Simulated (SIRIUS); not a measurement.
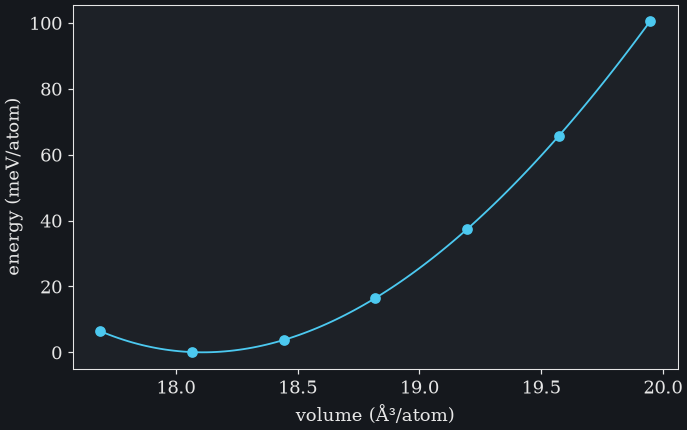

Plotted: energy against volume.

Calculation (SIRIUS 7.12.0): plane-wave DFT, no spin polarisation; energies at scaled volumes of the given cell, shape and fractions fixed, counted from the fit's minimum, third-order Birch-Murnaghan fit. Level: PBEsol.

**For which of these solids was it computed?**
A. ZrB₂, P6/mmm (No. 191)
B. Br, Cmce (No. 64)
C. Sn, I4/mmm (No. 139)
D. Ta, P6_3/mmc (No. 194)

D, Ta: energy from 0 meV/atom to 101 meV/atom, V0 18.11 Å³/atom, B0 202 GPa. The others give: ZrB₂, energy from 0.20 meV/atom to 40.60 meV/atom, V0 10.09 Å³/atom, B0 250 GPa; Sn, energy from 0.07 meV/atom to 37.07 meV/atom, V0 26.37 Å³/atom, B0 55 GPa; Br, energy from 0.04 meV/atom to 13.13 meV/atom, V0 34.12 Å³/atom, B0 26.9 GPa.

For Br, limits of the calculation: the atomic fractions, and in a volume scan the shape, are frozen while scaling, which makes layered, chain and framework solids too stiff.

For Sn, limits of the calculation: the atomic fractions, and in a volume scan the shape, are frozen while scaling, which makes layered, chain and framework solids too stiff.

For Ta, limits of the calculation: the atomic fractions, and in a volume scan the shape, are frozen while scaling, which makes layered, chain and framework solids too stiff.

For ZrB₂, limits of the calculation: the atomic fractions, and in a volume scan the shape, are frozen while scaling, which makes layered, chain and framework solids too stiff.

Timing: 4 timed runs behind this (PBEsol equation of state) took 1.7 to 7.1 min of wall time each, on one thread of various AMD EPYC and Intel Xeon processors. The hosts were shared with other jobs, which can slow a run.
